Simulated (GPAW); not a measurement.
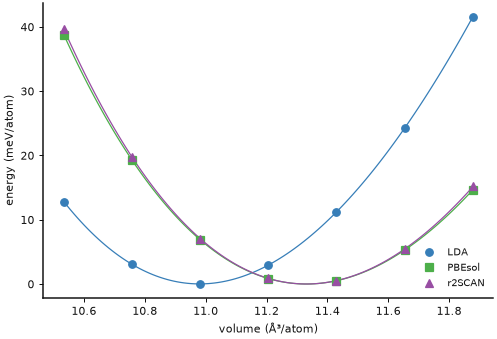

The picture above shows the energy against volume, with one curve for each functional, for AlCo (space group Pm-3m).

Computed with GPAW 26.7.0: PAW DFT in plane waves, on a grid or in atomic orbitals, collinear spins; energies at scaled volumes of the given cell, shape and fractions fixed, counted from the fit's minimum, third-order Birch-Murnaghan fit. All runs: collinear spin.

k mesh 9×9×9; occupations Fermi–Dirac; smearing width 0.05 eV; wave cutoff 600 eV.

Settings that differ: LDA: potentials GPAW-PAW-data-sets-(gpaw-data-1.2.1); PBEsol: potentials PAW-data-sets-made-by gpaw-setup-for-the-functional; r2SCAN: potentials GPAW-PAW-data-sets-(gpaw-data-1.2.1).

> Order the curves by fitted bulk modulus, smallest first.

PBEsol 193.8, r2SCAN 199.4, LDA 209.6 GPa.

Keep in mind: the fit and the printed pressures may not fully agree, or the minimum may lie near the end of the range (r2SCAN).

Run times: 3 timed runs behind this (inputs of 2 atoms) took 1.7 to 7.1 min of wall time each, on one thread of Arm Neoverse V2 or Intel Xeon 6975P-C (Granite Rapids). The hosts were shared with other jobs, which can slow a run.
